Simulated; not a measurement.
Read the following structure.

```
Al N
1.0
    -6.06243   -6.06243    0.00000
    -6.06243    0.00000   -6.06243
     0.00000   -6.06243   -6.06243
Al N
27 1
Direct
  0.75046 0.74973 0.74986
  0.41853 0.74748 0.74788
  0.08677 0.74729 0.74794
  0.74770 0.41791 0.74786
  0.41776 0.41687 0.74822
  0.08695 0.41785 0.74791
  0.74782 0.08624 0.74784
  0.41858 0.08599 0.74784
  0.08943 0.08910 0.73245
  0.74781 0.74742 0.41810
  0.41784 0.74803 0.41680
  0.08743 0.74723 0.41803
  0.74859 0.41712 0.41695
  0.41786 0.41711 0.41685
  0.08083 0.41875 0.41966
  0.74792 0.08634 0.41812
  0.41940 0.08054 0.41952
  0.08077 0.08069 0.41964
  0.74813 0.74761 0.08612
  0.41864 0.74753 0.08616
  0.08916 0.73240 0.09004
  0.74814 0.41799 0.08609
  0.41922 0.41903 0.08127
  0.08067 0.41898 0.08136
  0.73255 0.08895 0.08927
  0.41924 0.08045 0.08123
  0.08944 0.08842 0.08973
  0.00000 0.00000 0.00000
```

Q: Interpret the file: composition, symmetry and coordination.

A: Formula: Al$_{27}$N. Atoms per cell: 28 (27 Al, 1 N). Around each N lie four Al in a tetrahedral arrangement at 1.87 Å. The bonds build separate Al4N groups; some Al atoms stand without bonds in the drawing.

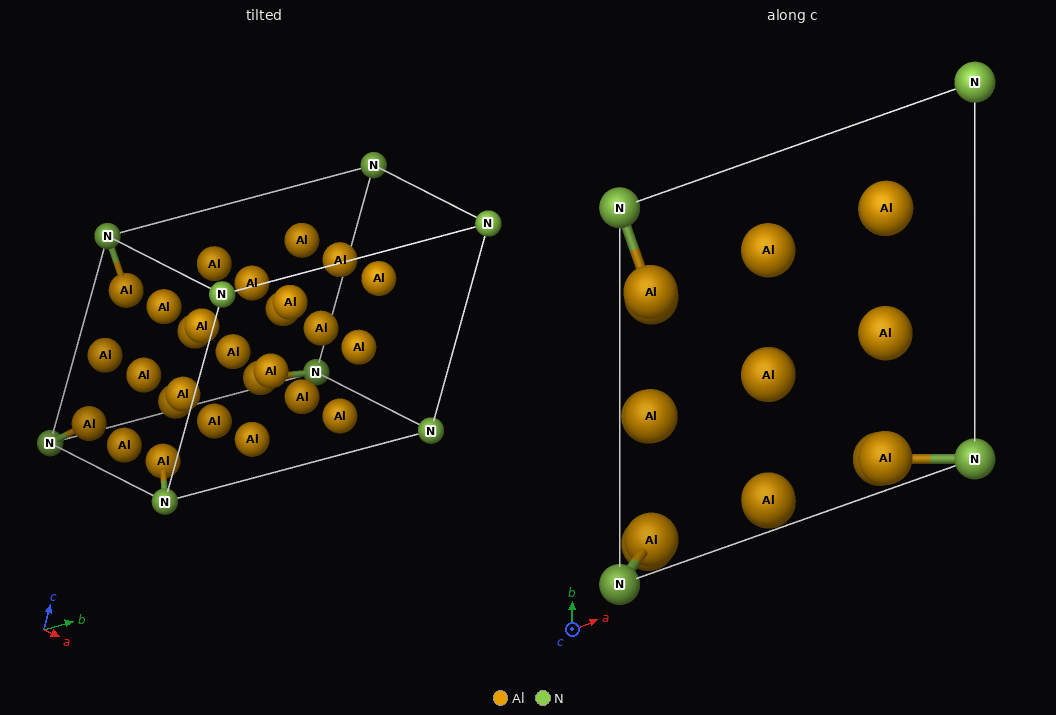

Structure drawing (ball-and-stick), viewed slightly off an axis and along the c axis. Lines trace the edges of the simulation cell. Colours: aluminium orange, nitrogen green.

The structure was taken from a structure listed in the Materials Project, repeated into a supercell with a point defect put in. Later steps of the study changed the cell or its atoms. It was run through an electronic-structure code as a DFT input.

Time and hardware: a run of the PBE path search behind this (28 atoms in its input) needed 8.6 min of wall time on 4 threads of Arm Neoverse V1, with a peak memory of 2.9 GiB. Launch command: `dft run input.yaml --threads 4 --pin off --max-ram 8192MiB --backend cpu --events-out ev --progress --plain --runs-dir out`. The host was shared, and the program was a development build.
